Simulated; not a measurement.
AlGaAs2: several calculations on one system

Part 1: Relaxation

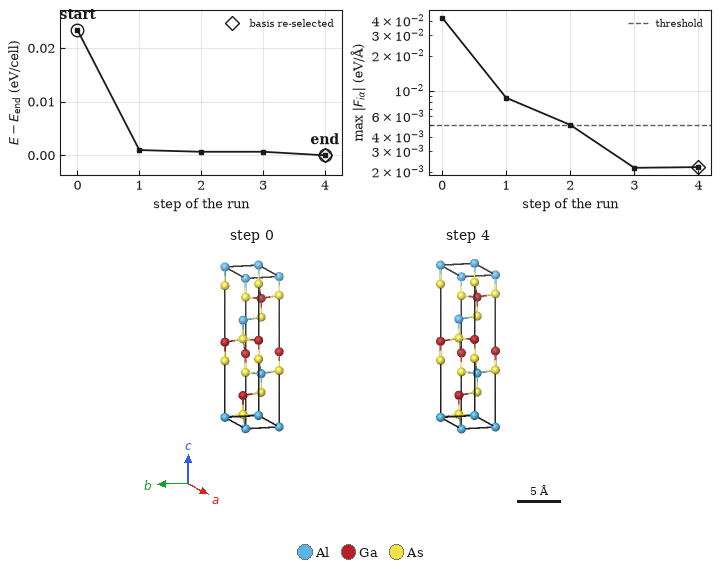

First and last geometry of a relaxation of solid AlGaAs2 (set up in R3m), with the history of the run. A ball-and-stick model of the conventional cell (3 times the calculation's cell), seen from a free direction. Lengths and directions refer to the drawn axes.

Level of theory: DFT PBE, scalar-relativistic, plane waves, PAW.

Input
```yaml
crystal:
  lattice:
    - [2.0056614335, 1.1579691685, 6.5458783057]
    - [-2.0056614335, 1.1579691685, 6.5458783057]
    - [0.0, -2.3159383371, 6.5458783057]
  atoms:
    - { symbol: Al, position: [0.99975888, 0.99975888, 0.99975888] }
    - { symbol: Ga, position: [0.50012895, 0.50012895, 0.50012895] }
    - { symbol: As, position: [0.12484424, 0.12484424, 0.12484424] }
    - { symbol: As, position: [0.62526893, 0.62526893, 0.62526893] }
basis:
  ecutwfc: 420
kpoints:
  mp_grid: { grid: [9, 9, 9] }
hamiltonian:
  xc: pbe
scf:
  occupations: { method: gaussian, width: 0.02 }
output:
  forces: true
  stress: true
  eigenvalues: true
  write_density: true
  write_potential: true
  elf: true
  volumetric_format: npy
relax:
  adjacent_minimum: "off"
  f_tol: 0.005
  max_steps: 80
  cell: { stress_tol: 0.05 }
```

Run as
```bash
dft run input.yaml --threads 1 --pin off --max-ram 3072MiB --backend cpu --events-out ev --progress --plain --runs-dir out
```

> Did the run converge, and what did it change?

It converged. The largest moves relative to the cell, 0.004 Å, are those of As3 and As4. As3 goes along +c. By element the largest moves are As 0.004 Å, Ga 0.001 Å, Al 0.001 Å. The drawn cell changes as follows: a = b 4.011 → 4.057 Å (+1.1 %), c 19.638 → 19.870 Å (+1.2 %); the volume changes by +3.5 %. Some distances before and after: Ga2–As3 2.458 → 2.488 Å, Al1–As4 2.453 → 2.480 Å, Al1–As3 2.456 → 2.482 Å. The space group stays R3m (No. 160). The energy falls by 23.4 meV per cell of the calculation in 3 accepted moves (4 points after the start). Largest force component: 0.043 eV/Å at the start, 0.0022 eV/Å at the end. The pressure goes from 2.39 to 0.00 GPa. The SCF was repeated once at an unchanged geometry on a basis and grid sized afresh for the cell, which shifted the energy by 0.7 meV per cell of the calculation at most.

| step | E − E(0), meV/atom | largest force component, eV/Å | pressure, GPa | volume, Å³/atom | note |
| --- | --- | --- | --- | --- | --- |
| 0 | 0.00 | 0.0425 | 2.39 | 22.804 |  |
| 1 | -5.59 | 0.0087 | 0.30 | 23.497 |  |
| 2 | -5.67 | 0.0051 | 0.01 | 23.599 |  |
| 3 | -5.67 | 0.0022 | 0.00 | 23.605 |  |
| 4 | -5.84 | 0.0022 | 0.00 | 23.605 | same geometry, new basis |

Part 2: Relaxation

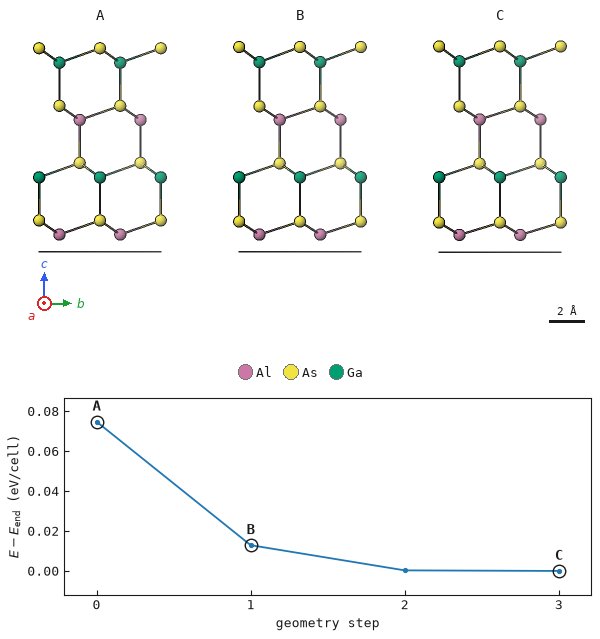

Frames of a relaxation of a slab of composition AlGaAs2 (cut from the R3m phase), marked on the history of the run. Style: ball-and-stick. Shown: the 1 × 2 repeat of the cell, outlined in the plane, without the vacuum, along the a axis.

Case: (0 0 1) slab, atoms relaxed. The slab is the (0 0 1) face of AlGaAs2.

The calculation used an electronic-structure code, DFT PBE, scalar-relativistic, plane waves, PAW. (plane-wave cutoff 420 eV; k-point mesh 9 × 9 × 1; occupations gaussian; smearing width 0.05 eV; no spin polarisation; dipole correction; atoms relaxed in a fixed cell; force threshold 0.02 eV/Å; at most 60 steps)

Q: What happens along the run?

A: The atom that moves furthest relative to the layer's centre is an As atom (0.12 Å along the normal (−c)). By element the largest moves are As 0.12 Å, Ga 0.08 Å, Al 0.03 Å. The lattice vectors keep their values. Some distances before and after: As–Ga 2.490 → 2.620 Å, Al–As 2.482 → 2.554 Å, Al–As 2.480 → 2.448 Å, As–Ga 2.488 → 2.470 Å. Among the angles between lasting bonds that change: Al–As–Ga 109.1° → 106.9°, As–Al–As 109.8° → 111.9°, Al–As–Al 109.8° → 111.9°. After 3 geometry steps the energy has fallen by 74.8 meV per cell of the calculation. Largest force component: 0.65 eV/Å at the start, 0.016 eV/Å at the end. The run took roughly 2.1 core-minutes on a shared host. From step 0 to 1: an As atom moves most (0.07 Å), energy −61.9 meV per cell of the calculation. From step 1 to 3: an As atom moves most (0.06 Å), energy −12.9 meV per cell of the calculation.

```csv
step,"E − E(0), meV/atom","largest force component, eV/Å"
0,0.00,0.6502
1,-7.73,0.2560
2,-9.31,0.0336
3,-9.35,0.0157
```

Part 3: A change

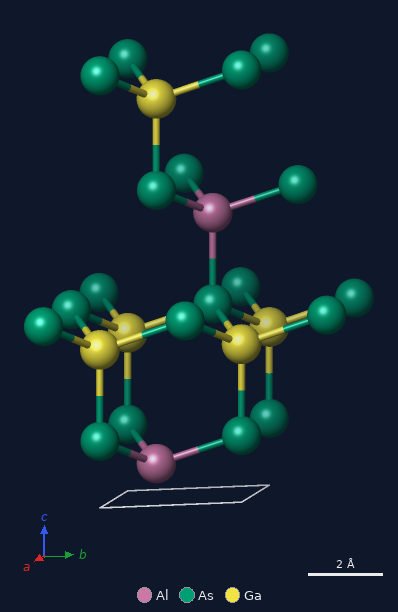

Reference structure: a (0 0 1) slab of AlGaAs2 as cut from the relaxed bulk. A ball-and-stick model of the cell of the calculation, outlined in the plane, without the vacuum, seen slightly off an axis.

The calculation used DFT PBE, scalar-relativistic, plane waves, PAW. Set-up: plane-wave cutoff 420 eV; occupations gaussian; no spin polarisation. The k-mesh is chosen for each cell (9×9×9, 9×9×1). Smearing widths differ between the runs.

Change: The atoms of the slab are relaxed at the bulk's in-plane cell.

What is the effect?

The surface energy (mean of the two faces) falls from 1.34 to 1.30 J/m². The top spacing, between the As and Ga planes, goes from 0.84 to 0.86 Å (+2.7 %), the bottom one (Al to As) from 0.81 to 0.71 Å (−12.4 %). The work function of the top face goes from 5.76 to 5.83 eV. The cell stays as it was. An As atom moves most relative to the layer's centre: 0.12 Å along the normal (−c). Largest moves by element: As 0.12 Å, Ga 0.08 Å, Al 0.03 Å. Among the bonded contacts that change: As–Ga 2.488 → 2.470 to 2.620 Å, Al–As 2.480 → 2.448 to 2.554 Å.

The changed structure in the same view:

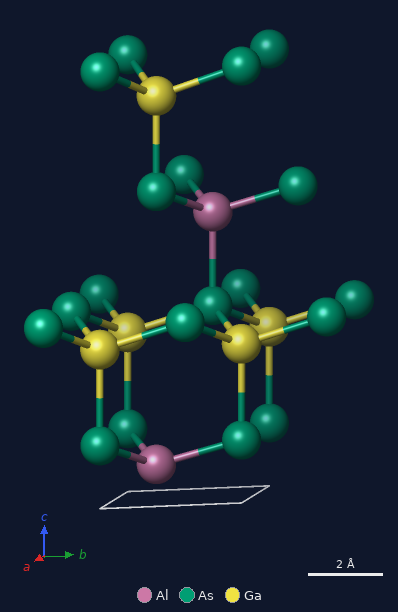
